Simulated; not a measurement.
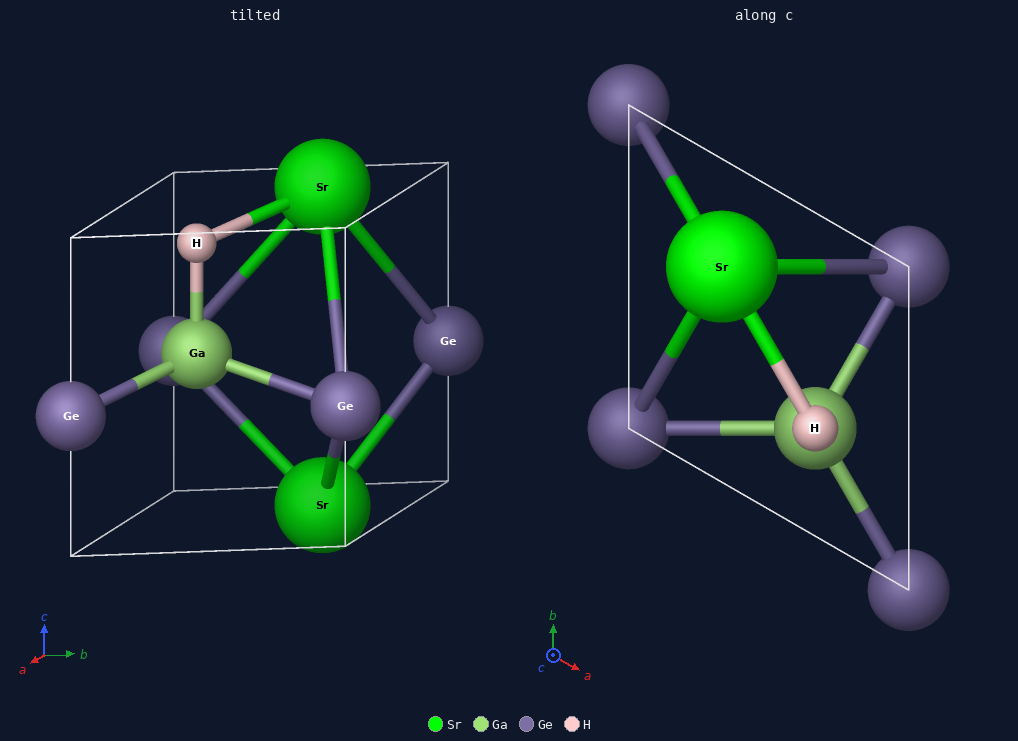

The crystal in a ball-and-stick representation, seen slightly off an axis and along the c axis. The conventional unit cell is drawn as a box.

SrGaGeH, space group P3m1 (No. 156), a = 4.200 Å, b = 4.200 Å, c = 4.982 Å, α = 90.00°, β = 90.00°, γ = 120.00°. Starting structure: a structure listed in the Materials Project. The cell was then strained or its atoms displaced on purpose. A calculation with the program used it as input.

This one geometry was computed with an electronic-structure code (DFT, plane waves, PAW) at three levels of theory: PBE, r2SCAN and HSE06. It was relaxed with r2SCAN and then strained.

How does the band gap change with the level of theory?

Answer. PBE: a gap of 0.57 eV, indirect; r2SCAN: a gap of 0.85 eV, indirect; HSE06: a gap of 1.04 eV, indirect.

Collect the results in a table.

Answer.
| level | cutoff (eV) | k-mesh of the run's cell | gap (eV) | pressure (GPa) |
| --- | --- | --- | --- | --- |
| PBE | 420 | 12×12×6 | 0.57 | 2.0 |
| r2SCAN | 500 | 12×12×6 | 0.85 | 0.5 |
| HSE06 | 420 | 6×6×4 | 1.04 | 0.9 |

Gaps are taken on the k-mesh, the band path or extra points of each run.

Wall times with 4 atoms in the input: PBE single point, 12 s; r2SCAN single point, 25 s; HSE06 single point, 2.1 min. They ran on 4 threads of Arm Neoverse N1. Each time covers all that its run computed. The hosts were shared, and the program was a development build.
